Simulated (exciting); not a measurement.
Input of the run:

```xml
<input>
  <title>InTe</title>
  <structure speciespath="./" tshift="false">
    <crystal scale="1">
      <basevect>0.000000000000 5.820356463847 5.820356463847</basevect>
      <basevect>5.820356463847 0.000000000000 5.820356463847</basevect>
      <basevect>5.820356463847 5.820356463847 0.000000000000</basevect>
    </crystal>
    <species speciesfile="Te.xml" rmt="2.3">
      <atom coord="0.500000000000 0.500000000000 0.500000000000"/>
    </species>
    <species speciesfile="In.xml" rmt="2.3">
      <atom coord="0.000000000000 0.000000000000 0.000000000000"/>
    </species>
  </structure>
  <groundstate do="fromscratch" ngridk="8 8 8" rgkmax="9" gmaxvr="14" lmaxapw="10" lmaxmat="10" lmaxvr="8" xctype="LDA_PW" stype="Fermi Dirac" swidth="0.00183747" nempty="10" ValenceRelativity="iora*" epsengy="1e-05" epspot="1e-05" maxscl="60" outputlevel="low"/>
  <properties>
    <bandstructure>
      <plot1d>
        <path steps="80">
          <point coord="0 0 0" label="G"/>
          <point coord="0.5 0 0.5" label="X"/>
          <point coord="0.5 0.25 0.75" label="W"/>
          <point coord="0.375 0.375 0.75" label="K"/>
          <point coord="0 0 0" label="G"/>
          <point coord="0.5 0.5 0.5" label="L"/>
          <point coord="0.625 0.25 0.625" label="U"/>
          <point coord="0.5 0.25 0.75" label="W"/>
          <point coord="0.5 0.5 0.5" label="L"/>
          <point coord="0.375 0.375 0.75" label="K" breakafter="true"/>
          <point coord="0.625 0.25 0.625" label="U"/>
          <point coord="0.5 0 0.5" label="X"/>
        </path>
      </plot1d>
    </bandstructure>
    <dos nwdos="300" winddos="-0.6 0.5" inttype="tetra" ngrdos="100" nsmdos="2"/>
    <chargedensityplot>
      <plot3d>
        <box grid="22 22 22">
          <origin coord="0 0 0"/>
          <point coord="1 0 0"/>
          <point coord="0 1 0"/>
          <point coord="0 0 1"/>
        </box>
      </plot3d>
    </chargedensityplot>
    <elfplot>
      <plot3d>
        <box grid="22 22 22">
          <origin coord="0 0 0"/>
          <point coord="1 0 0"/>
          <point coord="0 1 0"/>
          <point coord="0 0 1"/>
        </box>
      </plot3d>
    </elfplot>
    <exccplot>
      <plot3d>
        <box grid="22 22 22">
          <origin coord="0 0 0"/>
          <point coord="1 0 0"/>
          <point coord="0 1 0"/>
          <point coord="0 0 1"/>
        </box>
      </plot3d>
    </exccplot>
  </properties>
</input>
```

System: rocksalt InTe, space group Fm-3m (No. 225), 2 atoms in the primitive cell.

Level of theory: LDA, all-electron LAPW+lo, shipped species files, valence relativity iora*, no spin polarisation, no spin-orbit coupling, 8×8×8 k mesh, Fermi-Dirac smearing of 0.05 eV; code exciting sodium.

Predict the main features of the band structure and density of states. The path is Γ–X–W–K–Γ–L–U–W–L–K|U–X.

A metal: 1 band crosses the Fermi level along this path. Bands cross the Fermi level on Γ–X, X–W, W–K, K–Γ, Γ–L, L–U, U–W and L–K, and not on W–L and U–X. The density of states at the Fermi level is about 1.1 per eV and cell (mean within 0.25 eV), or 0.55 per atom.

Spin-orbit coupling is left out, which matters for Te and In. The usual form of InTe is tetragonal (TlSe-type). Bands are joined in order of energy, so crossings between the computed points show as kinks or gaps.

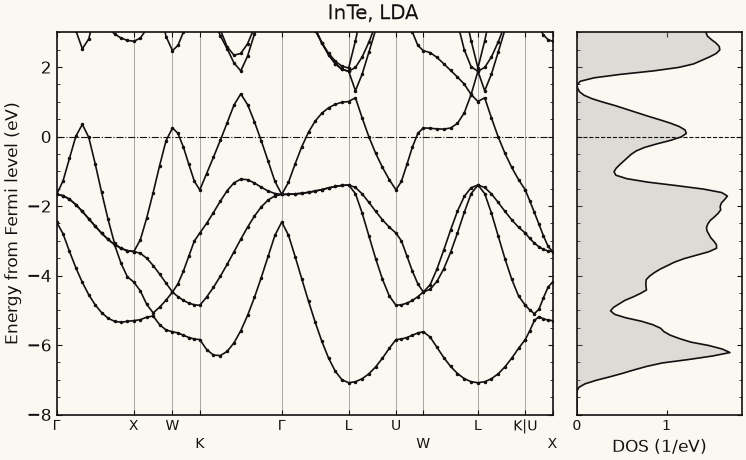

Band structure and density of states. Energies are counted from the Fermi level.

The LDA band structure behind this (2 atoms in its input) took 2.6 min of wall time on one thread of Arm Neoverse V2. Command: `OMP_NUM_THREADS=1 exciting_smp`. The host was shared with other jobs, which can slow a run.
